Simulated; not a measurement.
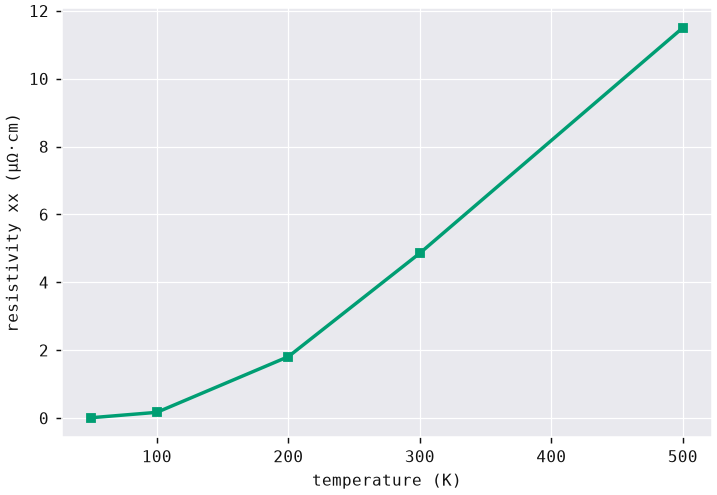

The figure shows the resistivity xx against temperature for Be₂B, space group Fm-3m (No. 225).

The given structure:
```yaml
crystal:
  lattice:
    - [0.00000, 2.28470, 2.28470]
    - [2.28470, 0.00000, 2.28470]
    - [2.28470, 2.28470, 0.00000]
  atoms:
    - { symbol: Be, position: [0.25000, 0.25000, 0.25000] }
    - { symbol: Be, position: [0.75000, 0.75000, 0.75000] }
    - { symbol: B, position: [0.00000, 0.00000, 0.00000] }
```

Method: plane-wave density functional theory, PAW datasets, Methfessel-Paxton smearing 0.2 eV: resistivity and Hall coefficient from the Boltzmann equation with scattering by harmonic phonons alone, displaced supercell. Level: PBE, no spin polarisation.

- PAW set: soft_2
- wave cutoff: 420 eV
- k mesh: 12×12×12
- supercell: (2, 2, 2)
- fine mesh: 24×24×24

The resistivity zz equals the resistivity xx.

From this curve and the settings, what does the calculation give for the Hall coefficient at the same points?

The Hall coefficient falls from 12.16 ×10⁻¹¹ m³/C at temperature 50 K to 8.16 ×10⁻¹¹ m³/C at 500 K.

| temperature (K) | Hall coefficient (×10⁻¹¹ m³/C) |
| --- | --- |
| 50 | 12.16 |
| 100 | 11.01 |
| 200 | 9.79 |
| 300 | 8.88 |
| 500 | 8.16 |

Limits of the calculation: not converged in the fine mesh; small supercell, couplings not converged in it.

Timing: the PBE phonon run behind this took 43 s on 8 threads of Arm Neoverse V2, with a peak memory of 1.5 GiB. Command: `dft run input.yaml --threads 8 --pin off --max-ram 15360MiB --backend cpu --events-out ev --progress --plain --runs-dir out`. The host was shared, and the program was a development build.
